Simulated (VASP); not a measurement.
The compound is MgO2 (space group Pa-3, No. 205), taken as the geometry relaxed with VASP Kohn-Sham DFT of a periodic cell, PBE, VASP PAW PBE potentials, recommended, release 54 in VASP 6.6.1.

```xyz
12
Lattice="4.8860 0.0000 0.0000 0.0000 4.8860 0.0000 0.0000 0.0000 4.8860" Properties=species:S:1:pos:R:3 pbc="T T T"
Mg    0.0000    0.0000    0.0000
Mg    2.4430    0.0000    2.4430
Mg    2.4430    2.4430    0.0000
Mg    0.0000    2.4430    2.4430
O     2.8779    4.4511    0.4349
O     4.4511    0.4349    2.8779
O     0.4349    2.8779    4.4511
O     2.0081    2.0081    2.0081
O     2.8779    2.8779    2.8779
O     4.4511    2.0081    0.4349
O     0.4349    4.4511    2.0081
O     2.0081    0.4349    4.4511
```

Bonds are taken as Mg–O below 2.4 Å and O–O below 1.7 Å; no other contact counts. The graph is simplified in the usual way: terminal and isolated atoms are pruned, two-connected atoms become edges.

Derive the underlying net.

The result is a binodal (4,6)-connected, three-periodic net: O is a 4-connected node; Mg is a 6-connected node, in the ratio 2:1. It is a single net, without interpenetration.

| node | links | point symbol | coordination sequence |
| --- | --- | --- | --- |
| O | 4 | 5⁶ | 4 18 37 70 |
| Mg | 6 | 5¹²·8³ | 6 18 44 68 |

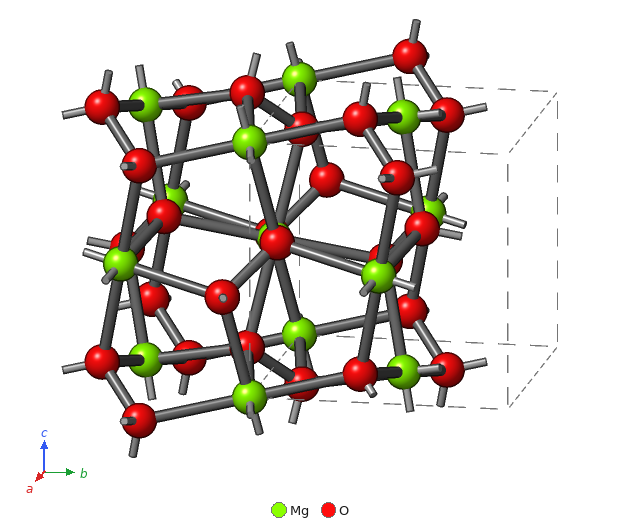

Nodes are coloured by element. Short stubs are edges that leave the cut-out.

Time and hardware: the PBE cell relaxation behind this (12 atoms in its input) took 4.9 min (wall time) on one MPI rank of Intel Xeon Platinum 8488C (Sapphire Rapids). Command: `mpirun -np 1 vasp_std > vasp.out`. The host was shared with other jobs.
